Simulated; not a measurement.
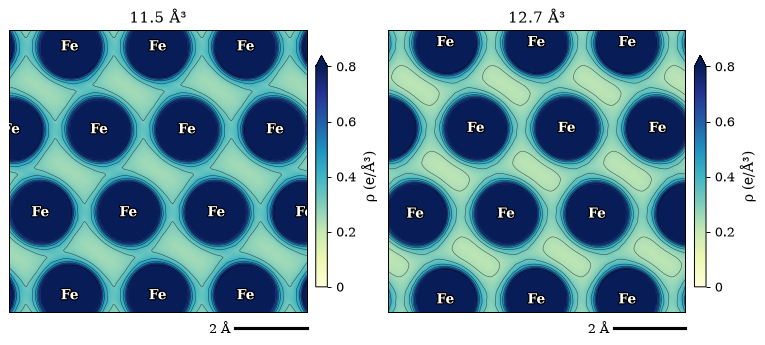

Fe. The valence electron density of cells scaled evenly to different volumes (given per atom above each panel), on the (010) plane of each (indices in the axes of the cell below), at one length scale and on one colour scale.

Spin-polarised.

Computed with Kohn-Sham DFT of a periodic cell, HSE06, built-in PAW.

Core electrons are frozen (PAW), and the valence fields are smoothed inside the atomic spheres.

The largest cell:

```
Fe
1.0
    -1.47130    1.47130    1.47130
     1.47130   -1.47130    1.47130
     1.47130    1.47130   -1.47130
Fe
1
Direct
  0.00000 0.00000 0.00000
```

| volume (Å³/atom) | Fe–Fe contact in the plane (Å) | ρ at its midpoint (e/Å³) | pressure (GPa) | largest moment (μB) | 
| --- | --- | --- | --- | --- |
| 11.54 | 2.466 | 0.347 | 11.6 | 3.00 | 
| 12.50 | 2.532 | ? | ? | ? | 
| 12.74 | 2.548 | 0.299 | −7.0 | 3.04 | 

Question: What values belong in the row with question marks?

Answer: Over the known rows ln ρ falls by 1.82 per Å of Fe–Fe distance (the line through the two), which gives 0.308 e/Å³ at 2.532 Å; the calculation gives 0.307 e/Å³. For the pressure, a straight line in volume between the neighbouring rows gives −3.3 GPa; the calculation gives −4.1, lower because pressure rises ever faster on compression. For the largest moment, a straight line in volume between the neighbouring rows gives 3.03 μB; the calculation gives 3.04.

Run times: 3 timed runs behind this (HSE06 single point) needed 27 to 35 s of wall time each, on one NVIDIA H100 GPU, with 2 threads of AMD EPYC 7R13 (Zen 3). The hosts were shared, so the times are rough. The program was a development build.
